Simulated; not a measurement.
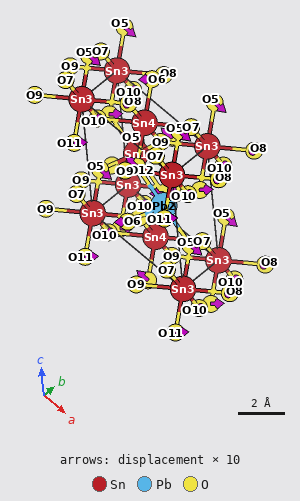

A relaxation of crystalline Sn₃PbO₈ (set up in Immm). The starting structure is drawn; purple arrows show the displacements, magnified 10 times.

Style: ball-and-stick. Shown: the cell of the calculation, slightly off an axis.

Case: 1 of 4 Sn sites taken by Pb, cell and atoms relaxed.

Theory: DFT r2SCAN, scalar-relativistic, plane waves, PAW.

The input:
```yaml
crystal:
  lattice:
    - [-4.8165672765, 0.0, 3.2512527615]
    - [4.8165672765, 0.0, 3.2512527615]
    - [0.0, 4.8167873213, -3.2512527615]
  atoms:
    - { symbol: Sn, position: [0.25, 0.75, 0.5] }
    - { symbol: Pb, position: [0.75, 0.25, 0.5] }
    - { symbol: Sn, position: [1.0, 0.0, 0.0] }
    - { symbol: Sn, position: [0.5, 0.5, 0.0] }
    - { symbol: O, position: [4.60705e-05, 0.306255815, 0.3063018855] }
    - { symbol: O, position: [0.5000460705, 0.806255815, 0.3063018855] }
    - { symbol: O, position: [0.943744185, 0.7499539295, 0.1936981145] }
    - { symbol: O, position: [0.443744185, 0.2499539295, 0.1936981145] }
    - { symbol: O, position: [0.556255815, 0.7500460705, 0.8063018855] }
    - { symbol: O, position: [0.056255815, 0.2500460705, 0.8063018855] }
    - { symbol: O, position: [0.9999539295, 0.693744185, 0.6936981145] }
    - { symbol: O, position: [0.4999539295, 0.193744185, 0.6936981145] }
basis:
  ecutwfc: 500
kpoints:
  mp_grid: { grid: [8, 8, 8] }
hamiltonian:
  xc: r2scan
scf:
  occupations: { method: gaussian, width: 0.1 }
output:
  forces: true
  stress: true
  eigenvalues: true
  write_density: true
  write_potential: true
  elf: true
  volumetric_format: npy
relax:
  adjacent_minimum: "off"
  f_tol: 0.015
  max_steps: 60
  cell: { stress_tol: 0.15 }
```

Command:
```bash
dft run input.yaml --threads 2 --pin off --max-ram 5120MiB --backend cpu --events-out ev --progress --plain --runs-dir out
```

Question: Which element moves most?

Answer: Oxygen: up to 0.072 Å, against 0.004 Å for tin.

Question: What did the optimiser do to the structure, and how much energy did it gain?

Answer: The energy falls by 0.284 eV per cell of the calculation in 4 accepted moves (5 points after the start). Largest force component: 1.3 eV/Å at the start, 0.0036 eV/Å at the end. The pressure goes from 0.02 to 0.00 GPa. At 1 point the geometry stayed and the basis and grid were re-selected for the new cell (energy shift of 0.1 meV per cell of the calculation at most each time). The largest moves relative to the cell, 0.072 Å, are those of O5, O6, O11 and O12. O12 goes along [−3 −2 1]. By element the largest moves are O 0.072 Å, Sn 0.004 Å. Pb stays in place. The volume changes by −0.2 %, with a = b = c 5.811 → 5.808 Å (−0.1 %), α 108.2° → 108.4°, β 108.2° → 108.1°. Near-neighbour distances that change, for instance: Pb2–O11 2.094 → 2.161 Å, Pb2–O10 2.086 → 2.131 Å, Sn1–O11 2.094 → 2.057 Å, Sn3–O10 2.094 → 2.071 Å. Among the angles between lasting bonds that change: O6–Sn4–O12 180.0° → 176.0°, Sn1–O6–Sn4 129.1° → 132.8°, O5–Sn1–O6 101.9° → 98.5°. The space group stays Immm (No. 71).

Timing: the r2SCAN cell relaxation behind this (12 atoms in its input) took 11 min of wall time on 2 threads of Arm Neoverse V1, with a peak memory of 1.7 GiB. The host was shared, so the time is rough. The program was a development build.
